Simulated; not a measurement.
Geometry relaxation, with input and output: Ta$_{3}$HN$_{3}$ (part 2 of 2)

The same run, continued: Ta$_{3}$HN$_{3}$ (slab, 7 atoms in the cell); DFT r2SCAN, scalar-relativistic, plane waves, PAW, no spin polarisation; cutoff 500 eV, 12×12×1 k-mesh, Gaussian smearing of 0.1 eV. The structure derives from an entry of the Crystallography Open Database. The input holds or restrains some coordinates. It belongs to a series of runs on one base structure; here: H put at a hollow N-N-N site.

Geometry of the input (Å; fractional positions):
```
2.9362  0.0000  0.0000
-1.4681  2.5428  0.0000
0.0000  0.0000  26.2115
Ta 0.3333  0.6667  0.3243
N  0.0000  0.0000  0.3793
Ta 0.3333  0.6667  0.4343
N  0.0000  0.0000  0.4874
Ta 0.3333  0.6667  0.5477
N  0.0000  0.0000  0.5871
H  0.6667  0.3333  0.5894
```

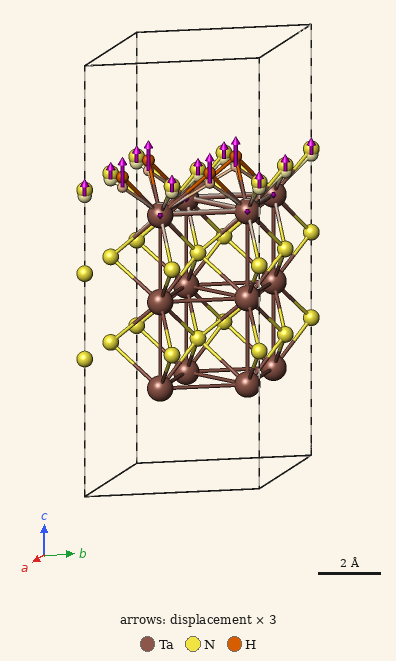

Fig. 1: Start (faint) and end (solid) with the displacements as pink arrows, magnified 3 times (ball-and-stick view of the 2 × 2 repeat of the cell, with the vacuum cut short, seen slightly off an axis). After 10 geometry steps the energy has fallen by 81.4 meV per atom. The largest force component left free by the constraints goes from 4.4 to 0.012 eV/Å. H7 moves most: 0.34 Å. Largest moves by element: H 0.34 Å, N 0.20 Å, Ta 0.07 Å. The lattice vectors keep their values. Among the contacts that change: Ta5–H7 2.017 → 2.267 Å, Ta5–N6 1.985 → 2.136 Å, Ta3–Ta5 2.971 → 2.901 Å, N4–Ta5 2.317 → 2.256 Å. Among the angles that change: Ta5–H7–Ta5 93.4° → 80.7°, Ta5–N6–Ta5 95.4° → 86.8°, Ta5–N4–Ta5 78.6° → 81.2°. (Atoms are counted from 1 in the order of the input.)

```
WARN: The output density's exchange-correlation potential varies sharply where the density is thin. Do not read a vacuum level from v_tot or v_xc, or from such a field of the output density. On a cell that repeats whose density bears no net charge and no dipole along the vacuum's axis use v_es (v_loc + v_h of the components); under efield.dipole_correction with no amplitude use v_es + v_field, which holds any external_charges[].barrier, or the levels of the report's work_function block, which leave it out; under a non-zero efield.amplitude the vacuum is tilted and has no level; on a cell that repeats and bears such a dipole with no correction it is tilted too, and efield.dipole_correction with no amplitude gives each side of its ramp a level where efield: is served; in a cell that repeats whose density bears a net charge (total_charge, or a fill off its count) it is curved and has none; of a slab under crystal.periodic whose density bears no net charge use v_es, which has a level on each side, short of where the two are joined; of another it falls or rises all the way out and has none; of a slab beside external_charges read slab_vacuum_level instead, which it has where they leave it neutral. The grid or the basis barely resolves most such structure, and the values can differ between equally converged runs; as a rule a tighter scf.convergence.dr2_threshold does not remove it. Where the density itself ripples (under the LDA too) a higher basis.ecutwfc lessens it. The files hold the spikes' plane waves up to the density's cutoff. Files: v_tot_of_output_density and the like, and their columns of v_z.tsv (output.write_potential); v_xc_of_output_density and the like, and their columns of v_comp_z.tsv (output.write_potential_components). Measured: with its Gaussian average of σ = 0.25 Å subtracted twice, the exchange-correlation potential is over 0.1 eV at 7390 of the grid points where the equally averaged density (valence and model cores) is under 1e-3 e/Å³, and 0.581 eV at the most among them, at an averaged density of 3.0e-9 e/Å³. The input density's (outcome.potential() and, of a run that writes arrays, v_tot and v_xc) is over 0.1 eV, so measured, at 393 points of its own thin density, 0.280 eV at the most. See output.write_potential in the manual, Limitations
SCF converged after 2 iterations
Free energy (F): -31005.960213 eV
Harris-Foulkes:  -31005.960213 eV  (|F-HF|=1.17e-8)
Internal energy: -31005.940436 eV  (E = F + TS)
E sigma→0 (E₀):  -31005.950325 eV
Entropy (-TS):   -0.019777 eV (-2.825 meV/atom)
Fermi energy:    2.904310 eV
Dipole field:    D = -0.035280 V/Å  (p = -0.038154 e·Å, saw-weighted, corrected)
Work function:   Φ+ = 6.0729 eV   Φ− = 5.1482 eV
Levels:          The Fermi level and band energies are counted from a zero that moves with the ramp; work functions are not
--- Per-component energies (eV) ---
  E_band       = -1101.442240
  E_kinetic    = 1507.546092
  E_local      = -73698.746456  (includes V_loc(G=0)·N_el)
  E_nonlocal   = 179.806587
  E_hartree    = 36107.525024
  E_xc         = -801.824279
  E_vxc        = -932.950715  (∫ρ·V_xc dr)
  E_paw        = -25655.694828  (= ΣΔE_a)
  E_vpaw       = -420.586950  (= ΣTr[D̂ρ^β])
  E_aug_tail   = 0.000041  (compensation charges beyond the density's cutoff)
  E_vtau       = 48.694972  (kinetic-family band-sum trace: ∫τ·v_τ [+ j·A + Jᵃ·Aᵃ] dr)
  E_efield     = 0.000673  (sawtooth field / dipole correction)
  E_vefield    = -0.244532  (∫n·V_field dr)
  E_ewald      = 31357.804245
  E_core_change = -2.357535  (= ΣΔE_core)
  E_smearing   = -0.019777  (= −TS)
  E_closure    = -0.000000  (closes the sum)
  Σ components = -31005.960213   (vs F -31005.960213, Δ=0.00e0)
--- Forces (eV/Å), atoms counted from 1 ---
  atom   1  Ta    -0.00000000     0.00000000    -0.10994315
  atom   2  N      0.00000000     0.00000000     0.32339840
  atom   3  Ta     0.00000000     0.00000000    -0.21935589
  atom   4  N      0.00000000     0.00000000     0.00274568
  atom   5  Ta     0.00000000     0.00000000    -0.00656369
  atom   6  N      0.00000000     0.00000000     0.01154925
  atom   7  H     -0.00000000     0.00000000    -0.00182059
  max |Σ_I F_I| component: 1.00e-5 eV/Å
--- Band table (eV; the first three rows and the last of 19) ---
  k-point 0: bands = ["-67.0869", "-66.9131", "-66.8459", "-33.4779", "-33.0502", "-32.7879", "-32.5027", "-32.5027", "-32.3398", "-32.3398", "-32.1252", "-32.1252", "-15.0798", "-14.1198", "-12.9608", "-5.5520", "-3.6656", "-1.7356", "-1.2685", "-1.2685", "-0.7969", "-0.7969", "0.0419", "0.0419", "1.0654", "1.9111", "3.1420", "3.6782", "3.6782", "4.3197", "4.5617", "4.5617", "5.4379", "6.2978", "6.2978"]
  k-point 1: bands = ["-67.0815", "-66.9075", "-66.8406", "-33.4610", "-33.0368", "-32.7777", "-32.5775", "-32.5188", "-32.4157", "-32.3559", "-32.1943", "-32.1404", "-14.9455", "-14.0321", "-12.9562", "-5.3617", "-3.5286", "-1.7528", "-1.6318", "-1.1890", "-1.0627", "-0.8451", "-0.4560", "-0.0150", "1.0606", "1.8735", "3.0607", "3.4208", "3.8795", "4.3314", "4.6199", "4.8631", "5.7275", "6.2607", "6.2669"]
  k-point 2: bands = ["-67.0665", "-66.8924", "-66.8262", "-33.4147", "-33.0012", "-32.7791", "-32.7490", "-32.6169", "-32.5624", "-32.3998", "-32.3796", "-32.1819", "-14.5811", "-13.8024", "-12.9358", "-4.8793", "-3.2851", "-2.6518", "-2.2035", "-1.2758", "-1.0970", "-0.9779", "-0.9012", "-0.0755", "0.8562", "1.5045", "2.7484", "3.1802", "4.2715", "4.4869", "4.9313", "5.2814", "6.1735", "6.2447", "6.5300"]
  k-point 18: bands = ["-66.9945", "-66.8194", "-66.7568", "-33.2781", "-33.1914", "-33.1866", "-33.1195", "-33.0366", "-32.8251", "-32.8134", "-32.7871", "-32.6053", "-13.2605", "-12.9291", "-11.8764", "-5.6276", "-4.4569", "-3.7926", "-3.2415", "-3.1885", "-2.4960", "-2.1892", "-0.5834", "0.2966", "2.4313", "2.6718", "2.6809", "2.9585", "4.9591", "5.3018", "6.3211", "7.0082", "7.2147", "7.6661", "8.0373"]
--- Relaxed structure (11 steps of the walk, 11 accepted, 0 SCFs on fresh bases) ---
  F+E_penalty+E_count = -31005.96021321 eV   max|allowed force component| = 1.151e-2 eV/Å
  atoms:
    - { symbol: Ta, position: [0.3333333333333334, 0.6666666666666667, 0.32428456820000007] }
    - { symbol: N, position: [3.172065784597145e-17, 2.832201593401848e-17, 0.37931029060000004] }
    - { symbol: Ta, position: [0.3333333333333334, 0.6666666666666667, 0.43433601310000003] }
    - { symbol: N, position: [3.260264287707372e-17, 2.8322015934018484e-17, 0.48820398283211214] }
    - { symbol: Ta, position: [0.3333333333333334, 0.6666666666666667, 0.545017077964841] }
    - { symbol: N, position: [4.027784491418532e-17, 2.8322015934018496e-17, 0.594579279734969] }
    - { symbol: H, position: [0.6666666666666667, 0.33333333333333337, 0.6024345259918759] }
```

Trajectory as extended XYZ (Å, eV, eV/Å), 11 frames, from step=1 to step=11
```
7
Lattice="2.9362 0.0000 0.0000 -1.4681 2.5428 0.0000 0.0000 0.0000 26.2115" Properties=species:S:1:pos:R:3:forces:R:3 step=1 energy=-31005.39032
Ta    0.0000    1.6952    8.5000    0.0000   0.0000  -0.0553
N     0.0000    0.0000    9.9423    0.0000   0.0000   0.2358
Ta    0.0000    1.6952   11.3846    0.0000   0.0000   0.0743
N     0.0000    0.0000   12.7764    0.0000   0.0000  -0.0523
Ta    0.0000    1.6952   14.3556    0.0000   0.0000  -4.2444
N     0.0000    0.0000   15.3889    0.0000   0.0000   4.4261
H     1.4681    0.8476   15.4489    0.0000   0.0000  -0.3830
7
Lattice="2.9362 0.0000 0.0000 -1.4681 2.5428 0.0000 0.0000 0.0000 26.2115" Properties=species:S:1:pos:R:3:forces:R:3 step=2 energy=-31005.86346
Ta    0.0000    1.6952    8.5000    0.0000   0.0000  -0.0870
N     0.0000    0.0000    9.9423    0.0000   0.0000   0.2643
Ta    0.0000    1.6952   11.3846    0.0000   0.0000  -0.5091
N     0.0000    0.0000   12.7586    0.0000   0.0000   0.4575
Ta    0.0000    1.6952   14.3055    0.0000   0.0000  -1.0565
N     0.0000    0.0000   15.5170    0.0000   0.0000   0.9874
H     1.4681    0.8476   15.3746    0.0000   0.0000  -0.0563
7
Lattice="2.9362 0.0000 0.0000 -1.4681 2.5428 0.0000 0.0000 0.0000 26.2115" Properties=species:S:1:pos:R:3:forces:R:3 step=3 energy=-31005.89713
Ta    0.0000    1.6952    8.5000    0.0000   0.0000  -0.1016
N     0.0000    0.0000    9.9423    0.0000   0.0000   0.3182
Ta    0.0000    1.6952   11.3846    0.0000   0.0000  -0.0458
N     0.0000    0.0000   12.7946    0.0000   0.0000  -0.0225
Ta    0.0000    1.6952   14.3152    0.0000   0.0000  -0.0192
N     0.0000    0.0000   15.5912    0.0000   0.0000  -0.1648
H     1.4681    0.8476   15.3886    0.0000   0.0000   0.0354
7
Lattice="2.9362 0.0000 0.0000 -1.4681 2.5428 0.0000 0.0000 0.0000 26.2115" Properties=species:S:1:pos:R:3:forces:R:3 step=4 energy=-31005.89814
Ta    0.0000    1.6952    8.5000    0.0000   0.0000  -0.1033
N     0.0000    0.0000    9.9423    0.0000   0.0000   0.3132
Ta    0.0000    1.6952   11.3846    0.0000   0.0000  -0.3457
N     0.0000    0.0000   12.7841    0.0000   0.0000  -0.0128
Ta    0.0000    1.6952   14.2930    0.0000   0.0000   0.1185
N     0.0000    0.0000   15.5627    0.0000   0.0000  -0.0165
H     1.4681    0.8476   15.3726    0.0000   0.0000   0.0468
7
Lattice="2.9362 0.0000 0.0000 -1.4681 2.5428 0.0000 0.0000 0.0000 26.2115" Properties=species:S:1:pos:R:3:forces:R:3 step=5 energy=-31005.89951
Ta    0.0000    1.6952    8.5000    0.0000   0.0000  -0.1023
N     0.0000    0.0000    9.9423    0.0000   0.0000   0.3123
Ta    0.0000    1.6952   11.3846    0.0000   0.0000  -0.2311
N     0.0000    0.0000   12.7868    0.0000   0.0000   0.0175
Ta    0.0000    1.6952   14.3025    0.0000   0.0000  -0.0643
N     0.0000    0.0000   15.5705    0.0000   0.0000   0.0138
H     1.4681    0.8476   15.3947    0.0000   0.0000   0.0539
7
Lattice="2.9362 0.0000 0.0000 -1.4681 2.5428 0.0000 0.0000 0.0000 26.2115" Properties=species:S:1:pos:R:3:forces:R:3 step=6 energy=-31005.90782
Ta    0.0000    1.6952    8.5000    0.0000   0.0000  -0.1023
N     0.0000    0.0000    9.9423    0.0000   0.0000   0.3091
Ta    0.0000    1.6952   11.3846    0.0000   0.0000  -0.0793
N     0.0000    0.0000   12.7902    0.0000   0.0000   0.1077
Ta    0.0000    1.6952   14.3137    0.0000   0.0000  -0.4175
N     0.0000    0.0000   15.5851    0.0000   0.0000   0.0388
H     1.4681    0.8476   15.4983    0.0000   0.0000   0.1432
7
Lattice="2.9362 0.0000 0.0000 -1.4681 2.5428 0.0000 0.0000 0.0000 26.2115" Properties=species:S:1:pos:R:3:forces:R:3 step=7 energy=-31005.94000
Ta    0.0000    1.6952    8.5000    0.0000   0.0000  -0.0994
N     0.0000    0.0000    9.9423    0.0000   0.0000   0.3026
Ta    0.0000    1.6952   11.3846    0.0000   0.0000   0.0226
N     0.0000    0.0000   12.7922    0.0000   0.0000   0.2398
Ta    0.0000    1.6952   14.3191    0.0000   0.0000  -0.7069
N     0.0000    0.0000   15.5999    0.0000   0.0000   0.0958
H     1.4681    0.8476   15.6940    0.0000   0.0000   0.1467
7
Lattice="2.9362 0.0000 0.0000 -1.4681 2.5428 0.0000 0.0000 0.0000 26.2115" Properties=species:S:1:pos:R:3:forces:R:3 step=8 energy=-31005.94554
Ta    0.0000    1.6952    8.5000    0.0000   0.0000  -0.1027
N     0.0000    0.0000    9.9423    0.0000   0.0000   0.3083
Ta    0.0000    1.6952   11.3846    0.0000   0.0000   0.0327
N     0.0000    0.0000   12.7950    0.0000   0.0000   0.2842
Ta    0.0000    1.6952   14.3152    0.0000   0.0000  -0.5036
N     0.0000    0.0000   15.6108    0.0000   0.0000   0.1684
H     1.4681    0.8476   15.8889    0.0000   0.0000  -0.1867
7
Lattice="2.9362 0.0000 0.0000 -1.4681 2.5428 0.0000 0.0000 0.0000 26.2115" Properties=species:S:1:pos:R:3:forces:R:3 step=9 energy=-31005.95920
Ta    0.0000    1.6952    8.5000    0.0000   0.0000  -0.1125
N     0.0000    0.0000    9.9423    0.0000   0.0000   0.3323
Ta    0.0000    1.6952   11.3846    0.0000   0.0000  -0.2294
N     0.0000    0.0000   12.8006    0.0000   0.0000  -0.1098
Ta    0.0000    1.6952   14.2808    0.0000   0.0000   0.1981
N     0.0000    0.0000   15.5865    0.0000   0.0000  -0.1136
H     1.4681    0.8476   15.7766    0.0000   0.0000   0.0345
7
Lattice="2.9362 0.0000 0.0000 -1.4681 2.5428 0.0000 0.0000 0.0000 26.2115" Properties=species:S:1:pos:R:3:forces:R:3 step=10 energy=-31005.96021
Ta    0.0000    1.6952    8.5000    0.0000   0.0000  -0.1098
N     0.0000    0.0000    9.9423    0.0000   0.0000   0.3239
Ta    0.0000    1.6952   11.3846    0.0000   0.0000  -0.2193
N     0.0000    0.0000   12.7966    0.0000   0.0000   0.0025
Ta    0.0000    1.6952   14.2857    0.0000   0.0000  -0.0062
N     0.0000    0.0000   15.5848    0.0000   0.0000   0.0106
H     1.4681    0.8476   15.7907    0.0000   0.0000  -0.0014
7
Lattice="2.9362 0.0000 0.0000 -1.4681 2.5428 0.0000 0.0000 0.0000 26.2115" Properties=species:S:1:pos:R:3:forces:R:3 step=11 energy=-31005.96021
Ta    0.0000    1.6952    8.5000    0.0000   0.0000  -0.1100
N     0.0000    0.0000    9.9423    0.0000   0.0000   0.3235
Ta    0.0000    1.6952   11.3846    0.0000   0.0000  -0.2193
N     0.0000    0.0000   12.7966    0.0000   0.0000   0.0027
Ta    0.0000    1.6952   14.2857    0.0000   0.0000  -0.0066
N     0.0000    0.0000   15.5848    0.0000   0.0000   0.0115
H     1.4681    0.8476   15.7907    0.0000   0.0000  -0.0018
```

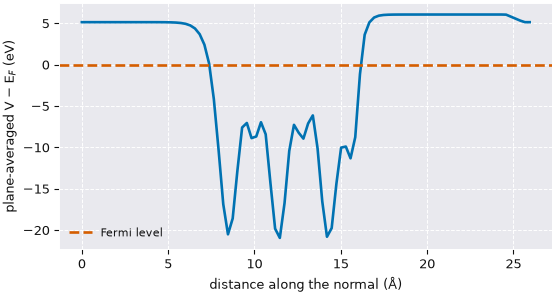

Fig. 2: Plane average of the electrostatic potential energy of an electron across the cell, from the Fermi level. The vacuum level lies 6.07 eV above the Fermi level on the upper side and 5.15 eV on the lower.

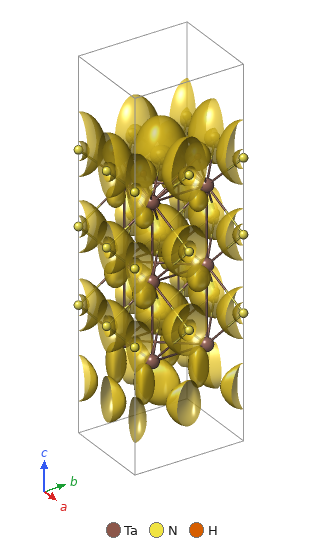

Fig. 3: Isosurface of the electron localisation function at 0.6 (yellow), seen slightly off an axis. Only the valence region is drawn (cores and ρ < 0.01 e/Å³ removed). Sticks mark near contacts. Values along some short contacts: Ta–N (2.14 Å): the ELF is about 0.25 at the midpoint (a polar contact without a shared pair, in a metal). Ta–H (2.27 Å): the ELF climbs to about 0.90 towards the hydrogen, as it does in any bond to H. The plotted fields are those of the smooth pseudo-waves, so they aren't physical inside the PAW spheres.

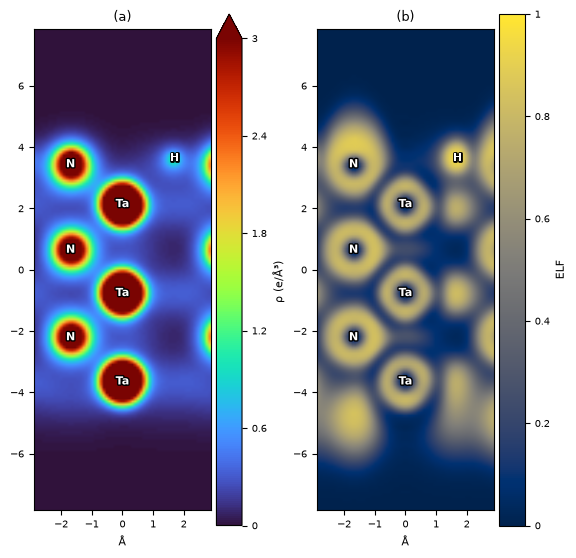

Fig. 4: (a) valence charge density (pseudo); (b) electron localisation function on the (110) plane of the calculation cell, a cut from vacuum to vacuum. Atoms in the plane: Ta, N and H. Ta–N (2.14 Å): the density is about 0.69 e/Å³ at the midpoint; the ELF is about 0.25 at the midpoint (a polar contact without a shared pair, in a metal). Ta–H (2.27 Å): ρ at the midpoint is about 0.31 e/Å³, with its minimum of 0.25 e/Å³ about 1.4 Å from Ta; the ELF climbs to about 0.90 towards the hydrogen. Ta–Ta (2.88 Å): the density is about 0.29 e/Å³ at the midpoint; the ELF is about 0.30 at the midpoint (no shared electron pair). Ta–N (2.21 Å): ρ at the midpoint is about 0.57 e/Å³; the ELF is about 0.20 at the midpoint (a polar contact without a shared pair, in a metal). Ta–N (2.26 Å): the density is about 0.49 e/Å³ at the midpoint; the ELF is about 0.15 at the midpoint (a polar contact without a shared pair, in a metal). The density dies away to nearly zero in the vacuum. The strong features right at Ta lie inside the PAW spheres (semicore, d or f shells) and say nothing about bonding.

The r2SCAN relaxation behind this (7 atoms in its input) took 54 s on 2 threads of AMD EPYC 9R45 (Zen 5), with a peak memory of 0.99 GiB. Launch command: `dft run input.yaml --threads 2 --pin off --max-ram 5120MiB --backend cpu --events-out ev --progress --plain --runs-dir out`. The host was shared with other jobs. The program was a development build.
